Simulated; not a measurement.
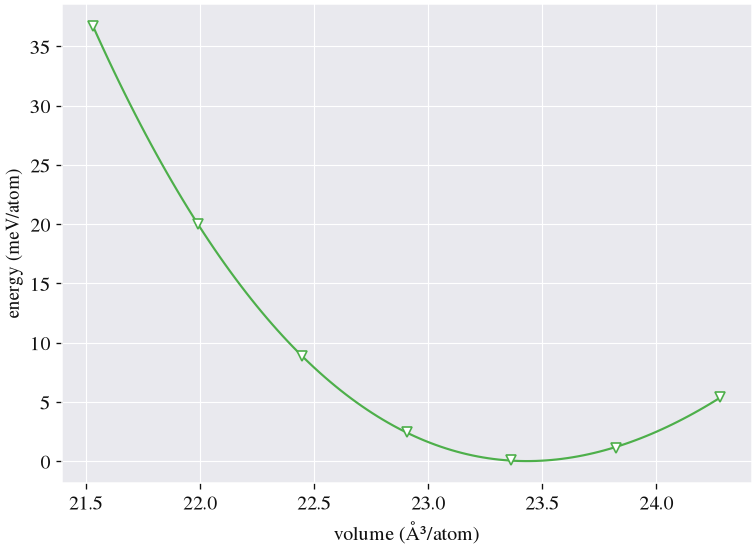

The picture above shows the energy against volume.

Calculation: plane-wave DFT, no spin polarisation; energies at scaled volumes of the given cell, shape and fractions fixed, counted from the fit's minimum, third-order Birch-Murnaghan fit. Level: PBEsol.

Q: For which of these solids was it computed?
A. Sb, I4/mmm (No. 139)
B. In₂Au, Fm-3m (No. 225)
C. NbRh, P4/mmm (No. 123)

A: B, In₂Au: energy from 0.06 meV/atom to 36.72 meV/atom, V0 23.43 Å³/atom, B0 61.4 GPa. The others give: NbRh, energy from 0.21 meV/atom to 43.31 meV/atom, V0 15.32 Å³/atom, B0 243 GPa; Sb, energy from 0.00 meV/atom to 31.77 meV/atom, V0 26.44 Å³/atom, B0 67.9 GPa.

For In₂Au, limits of the calculation: spin-orbit coupling left out, heavy elements.

For NbRh, limits of the calculation: the atomic fractions, and in a volume scan the shape, are frozen while scaling, which makes layered, chain and framework solids too stiff.

For Sb, limits of the calculation: the atomic fractions, and in a volume scan the shape, are frozen while scaling, which makes layered, chain and framework solids too stiff.

Timing: 3 timed runs behind this (PBEsol equation of state) needed 12 to 31 s of wall time each, on one thread of Intel Xeon at 2.3 GHz. The hosts were shared with other jobs. The program was a development build.
